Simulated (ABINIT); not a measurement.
# Optical-spectrum calculation, with input and output: Ge (part 2 of 2)

Ge (I4₁/amd, 2 atoms in the cell); Kohn-Sham DFT of a periodic cell, LDA, HGH LDA, no spin polarisation (ABINIT 10.8.3); cutoff 380.96 eV, 12×12×12 k-mesh, fermi-dirac of 0.05 eV. The structure derives from a Materials Project entry.

### The program's output, continued
```
 cartesian forces (hartree/bohr) at end:
    1     -0.00000000000000    -0.00000000000000    -0.00000000000000
    2     -0.00000000000000    -0.00000000000000    -0.00000000000000
 frms,max,avg= 0.0000000E+00 0.0000000E+00   0.000E+00  0.000E+00  0.000E+00 h/b

 cartesian forces (eV/Angstrom) at end:
    1     -0.00000000000000    -0.00000000000000    -0.00000000000000
    2     -0.00000000000000    -0.00000000000000    -0.00000000000000
 frms,max,avg= 0.0000000E+00 0.0000000E+00   0.000E+00  0.000E+00  0.000E+00 e/A
 length scales=  1.889726125908  1.889726125908  1.889726125908 bohr
              =  1.000000000000  1.000000000000  1.000000000000 angstroms
 Fermi (or HOMO) energy (hartree) =   0.21577   Average Vxc (hartree)=  -0.35626
 Eigenvalues (hartree) for nkpt= 163  k points:
 kpt#   1, nband=  8, wtk=  0.00058, kpt=  0.0000  0.0000  0.0000 (reduced coord)
  -0.27240    0.06235    0.13118    0.13118    0.33945    0.49462    0.49462    0.51271
      occupation numbers for kpt#   1
   2.00000    2.00000    2.00000    2.00000    0.00000    0.00000    0.00000    0.00000
 prteigrs : prtvol=0 or 1, do not print more k-points.

--- !EnergyTerms
iteration_state     : {dtset: 1, }
comment             : Components of total free energy in Hartree
kinetic             :  3.01914549291292E+00
hartree             :  1.36456961461079E-01
xc                  : -2.32830649283604E+00
Ewald energy        : -9.14623954899967E+00
psp_core            :  4.69011807903795E-01
local_psp           : -8.74877083268185E-01
non_local_psp       :  7.50957729775122E-01
internal            : -7.97385113305097E+00
'-kT*entropy'       : -2.36092045195204E-04
total_energy        : -7.97408722509617E+00
total_energy_eV     : -2.16985967441235E+02
band_energy         :  1.31813610343196E-01
...

 Cartesian components of stress tensor (hartree/bohr^3)
  sigma(1 1)=  1.51562421E-04  sigma(3 2)=  0.00000000E+00
  sigma(2 2)=  1.51562421E-04  sigma(3 1)=  0.00000000E+00
  sigma(3 3)=  1.02874029E-04  sigma(2 1)=  0.00000000E+00

-Cartesian components of stress tensor (GPa)         [Pressure= -3.9816E+00 GPa]
- sigma(1 1)=  4.45912037E+00  sigma(3 2)=  0.00000000E+00
- sigma(2 2)=  4.45912037E+00  sigma(3 1)=  0.00000000E+00
- sigma(3 3)=  3.02665843E+00  sigma(2 1)=  0.00000000E+00

================================================================================
== DATASET  2 ==================================================================

--- !DatasetInfo
iteration_state: {dtset: 2, }
dimensions: {natom: 2, nkpt: 163, mband: 16, nsppol: 1, nspinor: 1, nspden: 1, mpw: 640, }
cutoff_energies: {ecut:  14.0, pawecutdg:  -1.0, }
electrons: {nelect:   8.00000000E+00, charge:   0.00000000E+00, occopt:   3.00000000E+00, tsmear:   1.83746611E-03, }
meta: {optdriver: 0, ionmov: 0, optcell: 0, iscf: -3, paral_kgb: 0, }
...

 mkfilename : getden/=0, take file _DEN from output of DATASET   1.

 Exchange-correlation functional for the present dataset will be:
  LDA: Perdew-Wang 92 LSD fit to Ceperley-Alder data - ixc=7
  J.P.Perdew and Y.Wang, PRB 45, 13244 (1992)

 Real(R)+Recip(G) space primitive vectors, cartesian coordinates (Bohr,Bohr^-1):
 R(1)= -4.8650805  4.8650805  2.6407272  G(1)=  0.0000000  0.1027732  0.1893418
 R(2)=  4.8650805 -4.8650805  2.6407272  G(2)=  0.1027732  0.0000000  0.1893418
 R(3)=  4.8650805  4.8650805 -2.6407272  G(3)=  0.1027732  0.1027732  0.0000000
 Unit cell volume ucvol=  2.5001357E+02 bohr^3
 Angles (23,13,12)=  9.73769836E+01  9.73769836E+01  1.38005201E+02 degrees

 getcut: wavevector=  0.0000  0.0000  0.0000  ngfft=  27  27  27
         ecut(hartree)=     14.000   => boxcut(ratio)=   2.09795
--------------------------------------------------------------------------------

================================================================================

--- !BeginCycle
iteration_state: {dtset: 2, }
solver: {iscf: -3, nstep: 120, nline: 4, wfoptalg: 0, }
tolerances: {tolwfr: 1.00E-12, }
...

     iter   Etot(hartree)      deltaE(h)  residm     vres2
 Non-SCF case, kpt    1 (  0.00000  0.00000  0.00000), residuals and eigenvalues=
  1.94E-13  4.29E-13  1.55E-13  4.10E-13  2.62E-13  2.58E-13  1.34E-13  5.65E-14
  3.93E-13  8.12E-13  3.48E-13  3.24E-13  1.91E-13  2.04E-12  3.01E-09  2.08E-13
 -2.7240E-01  6.2355E-02  1.3118E-01  1.3118E-01  3.3945E-01  4.9462E-01
  4.9462E-01  5.1263E-01  5.2059E-01  6.3864E-01  6.7470E-01  7.1887E-01
  7.6207E-01  7.6207E-01  7.6390E-01  7.7703E-01
 prteigrs : prtvol=0 or 1, do not print more k-points.

--- !ResultsGS
iteration_state: {dtset: 2, }
comment   : Summary of ground state results
lattice_vectors:
- [ -4.8650805,   4.8650805,   2.6407272, ]
- [  4.8650805,  -4.8650805,   2.6407272, ]
- [  4.8650805,   4.8650805,  -2.6407272, ]
lattice_lengths: [   7.36963,    7.36963,    7.36963, ]
lattice_angles: [ 97.377,  97.377, 138.005, ] # degrees, (23, 13, 12)
lattice_volume:   2.5001357E+02
convergence: {deltae:  0.000E+00, res2:  0.000E+00, residm:  9.998E-13, diffor:  0.000E+00, }
etotal    :  -7.97408723E+00
entropy   :   0.00000000E+00
fermie    :   2.15770085E-01
cartesian_stress_tensor: null
pressure_GPa: null
xred      :
- [  5.0000E-01,   5.0000E-01,  -1.7460E-18, Ge]
- [  2.5000E-01,   7.5000E-01,   5.0000E-01, Ge]
cartesian_forces: null
force_length_stats: {min: null, max: null, mean: null, }
...

 Integrated electronic density in atomic spheres:
 ------------------------------------------------
 Atom  Sphere_radius  Integrated_density
    1        2.00000          1.61117257
    2        2.00000          1.61791100
================================================================================

 ----iterations are completed or convergence reached----

 Mean square residual over all n,k,spin=   37.640E-14; max=  99.980E-14
 reduced coordinates (array xred) for    2 atoms
       0.500000000000      0.500000000000     -0.000000000000
       0.250000000000      0.750000000000      0.500000000000

 cartesian coordinates (angstrom) at end:
    1     -0.00000000000000    -0.00000000000000     1.39741264320000
    2      2.57448971900000     0.00000000000000     0.69870632160000
 length scales=  1.889726125908  1.889726125908  1.889726125908 bohr
              =  1.000000000000  1.000000000000  1.000000000000 angstroms
 Eigenvalues (hartree) for nkpt= 163  k points:
 kpt#   1, nband= 16, wtk=  0.00058, kpt=  0.0000  0.0000  0.0000 (reduced coord)
  -0.27240    0.06235    0.13118    0.13118    0.33945    0.49462    0.49462    0.51263
   0.52059    0.63864    0.67470    0.71887    0.76207    0.76207    0.76390    0.77703
      occupation numbers for kpt#   1
   2.00000    2.00000    2.00000    2.00000    0.00000    0.00000    0.00000    0.00000
   0.00000    0.00000    0.00000    0.00000    0.00000    0.00000    0.00000    0.00000
 prteigrs : prtvol=0 or 1, do not print more k-points.

--- !EnergyTerms
iteration_state     : {dtset: 2, }
comment             : Components of total free energy in Hartree
kinetic             :  3.01914551295474E+00
hartree             :  1.36456961461080E-01
xc                  : -2.32830649283604E+00
Ewald energy        : -9.14623954899967E+00
psp_core            :  4.69011807903795E-01
local_psp           : -8.74877083268185E-01
non_local_psp       :  7.50957709799280E-01
internal            : -7.97385113298500E+00
'-kT*entropy'       : -2.36092045349988E-04
total_energy        : -7.97408722503035E+00
...

--- !EnergyTermsDC
iteration_state     : {dtset: 2, }
comment             : '"Double-counting" decomposition of free energy'
band_energy         :  1.31813610621944E-01
Ewald energy        : -9.14623954899967E+00
psp_core            :  4.69011807903795E-01
xc_dc               :  5.71562997370930E-01
internal            : -7.97385113310300E+00
'-kT*entropy'       : -2.36092045349988E-04
total_energy_dc     : -7.97408722514835E+00
...

================================================================================
== DATASET  3 ==================================================================

--- !DatasetInfo
iteration_state: {dtset: 3, }
dimensions: {natom: 2, nkpt: 163, mband: 12, nsppol: 1, nspinor: 1, nspden: 1, mpw: 640, }
cutoff_energies: {ecut:  14.0, pawecutdg:  -1.0, }
electrons: {nelect:   8.00000000E+00, charge:   0.00000000E+00, occopt:   3.00000000E+00, tsmear:   1.83746611E-03, }
meta: {optdriver: 8, wfk_task: 7, }
...

 mkfilename : getwfk/=0, take file _WFK from output of DATASET   2.

 Exchange-correlation functional for the present dataset will be:
  LDA: Perdew-Wang 92 LSD fit to Ceperley-Alder data - ixc=7
  J.P.Perdew and Y.Wang, PRB 45, 13244 (1992)

--------------------------------------------------------------------------------

 Computation of velocity matrix elements (DDK)

 Parameters extracted from the Abinit header:
    ecut:     14.0
    nkpt:    1728
    mband:   16
    nsppol:  1
    nspinor: 1
    useylm:  0
    inclvkb: 2
    bmin: 1, bmax: 16
    Computing diagonal and off-diagonal matrix elements
    Between band index bmin: 1, bmax: 16

== END DATASET(S) ==============================================================
================================================================================

 -outvars: echo values of variables after computation  --------
            acell      1.8897261259E+00  1.8897261259E+00  1.8897261259E+00 Bohr
           etotal1    -7.9740872251E+00
           etotal2    -7.9740872251E+00
           etotal3     0.0000000000E+00
            fcart1    -0.0000000000E+00 -0.0000000000E+00 -0.0000000000E+00
                      -0.0000000000E+00 -0.0000000000E+00 -0.0000000000E+00
            fcart3     0.0000000000E+00  0.0000000000E+00  0.0000000000E+00
                       0.0000000000E+00  0.0000000000E+00  0.0000000000E+00
            rprim     -2.5744897190E+00  2.5744897190E+00  1.3974126432E+00
                       2.5744897190E+00 -2.5744897190E+00  1.3974126432E+00
                       2.5744897190E+00  2.5744897190E+00 -1.3974126432E+00
           strten1     1.5156242081E-04  1.5156242081E-04  1.0287402912E-04
                       0.0000000000E+00  0.0000000000E+00  0.0000000000E+00
           strten3     0.0000000000E+00  0.0000000000E+00  0.0000000000E+00
                       0.0000000000E+00  0.0000000000E+00  0.0000000000E+00
           xangst     -4.4950674966E-18 -4.4950674966E-18  1.3974126432E+00
                       2.5744897190E+00  9.2089001166E-17  6.9870632160E-01
             xred      5.0000000000E-01  5.0000000000E-01 -1.7460032811E-18
                       2.5000000000E-01  7.5000000000E-01  5.0000000000E-01
 Calculation completed.
```

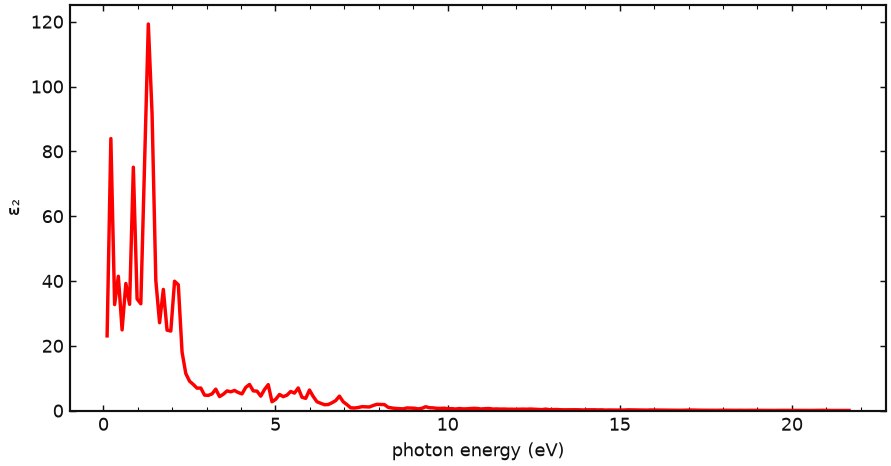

Figure 1. Imaginary part of the dielectric function (first component that the program prints). The highest peak, 119.3, lies at 1.31 eV.

This output came from the following input.

### The input
```
ndtset 3

pp_dirpath "./"
pseudos "Ge.hgh"

acell 3*1.0 Angstrom
rprim
    -2.5744897190     2.5744897190     1.3974126432
     2.5744897190    -2.5744897190     1.3974126432
     2.5744897190     2.5744897190    -1.3974126432
ntypat 1
znucl 32
natom 2
typat 1 1
xred
            1/2            1/2            0.0
            1/4            3/4            1/2

ecut 14.0

ngkpt 12 12 12
nshiftk 1
shiftk 0.0 0.0 0.0
istwfk *1

ixc 7

occopt 3
tsmear 0.05 eV

nstep 80

iomode 3
prteig 0
prtebands 0

nband1 8
tolvrs1 1.0e-12
prtden1 1
prtwf1 0
kptopt1 1

iscf2 -3
getden2 1
nband2 16
nbdbuf2 4
tolwfr2 1.0e-12
nstep2 120
prtden2 0
kptopt2 1

optdriver3 8
wfk_task3 "wfk_optics_fullbz"
getwfk3 2
nband3 12
kptopt3 1
prtevk3 1
inclvkb3 2
```

### File optic.abi
```
&FILES
 ddkfile_1 = 'runo_DS3_1_EVK.nc',
 ddkfile_2 = 'runo_DS3_2_EVK.nc',
 ddkfile_3 = 'runo_DS3_3_EVK.nc',
 wfkfile = 'runo_DS3_WFK.nc'
/
&PARAMETERS
 broadening = 0.001837,
 domega = 0.002,
 maxomega = 0.8,
 scissor = 0.000000,
 tolerance = 0.002
/
&COMPUTATIONS
 num_lin_comp = 2,
 lin_comp = 11,33,
 num_nonlin_comp = 0
/
```

Command:
```bash
abinit run.abi > log 2>&1
optic optic.abi > optic.log 2>&1
```

### Results in brief

```json
{"quantity": "outcome", "value": "converged"}
{"quantity": "space group (tolerance 0.01 Å)", "value": "I4₁/amd (141)"}
{"quantity": "electrons treated", "value": "8"}
{"quantity": "free energy", "value": "−216.9860 eV"}
{"quantity": "Fermi energy", "value": "5.871 eV"}
{"quantity": "gap on the k-point mesh", "value": "none (metallic)"}
{"quantity": "pressure", "value": "−3.98 GPa"}
{"quantity": "largest force (length of the vector)", "value": "under 0.001 eV/Å"}
{"quantity": "hardware", "value": "1 thread of Arm Neoverse V1, 112 GiB of memory available, shared host"}
```

Further notes kept with the run: FFT mesh is not compatible with symmetries. Wavefunction symmetrization might be affected by large errors!. Points of doubt noted for this run: no intraband term.
